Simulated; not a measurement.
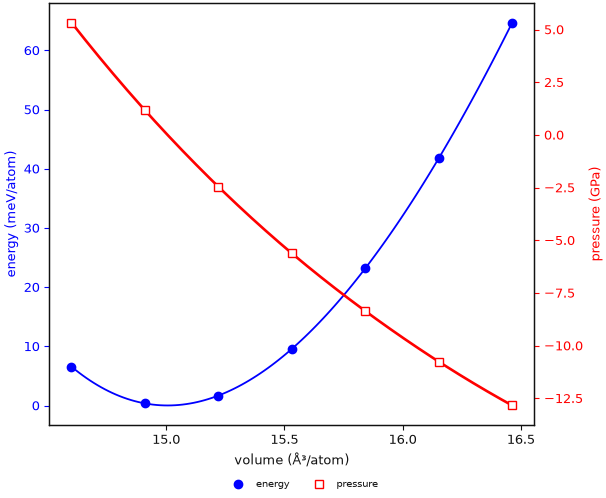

The picture above shows the energy and pressure against volume for Pd, space group P6_3/mmc (No. 194).

Starting cell:
```
Pd
1.0
     2.78367    0.00000    0.00000
    -1.39183    2.41072    0.00000
     0.00000    0.00000    4.62889
Pd
2
Direct
  0.33333 0.66667 0.25000
  0.66667 0.33333 0.75000
```

How it was computed, with an electronic-structure code: plane-wave DFT, no spin polarisation; energies at scaled volumes of the given cell, shape and fractions fixed, counted from the fit's minimum, third-order Birch-Murnaghan fit. Level: r2SCAN.

- k mesh: 11×11×6
- occupations: Fermi–Dirac
- smearing width: 0.05 eV
- potentials: built-in PAW
- wave cutoff: 500 eV
- density cutoff: 2000 eV

**How stiff is the solid, and where is its volume at rest?**

A third-order Birch–Murnaghan fit gives V0 = 15.01 Å³/atom, B0 = 180 GPa and B′ = 5.6.

**How does the pressure vary with volume?**

It falls from 5.33 GPa at volume 14.60 Å³/atom to −12.84 GPa at 16.46 Å³/atom, and changes sign near 15.01 Å³/atom.

Note: the atomic fractions, and in a volume scan the shape, are frozen while scaling, which makes layered, chain and framework solids too stiff.

The computed values:

```csv
volume (Å³/atom),energy (meV/atom),pressure (GPa)
14.60,6.55,5.33
14.91,0.35,1.17
15.22,1.67,-2.46
15.53,9.57,-5.62
15.84,23.19,-8.36
16.15,41.76,-10.76
16.46,64.69,-12.84
```

A run of the r2SCAN equation of state behind this (2 atoms in its input) took 40 s of wall time on one thread of Intel Xeon at 2.3 GHz. The host was shared, and the program was a development build.
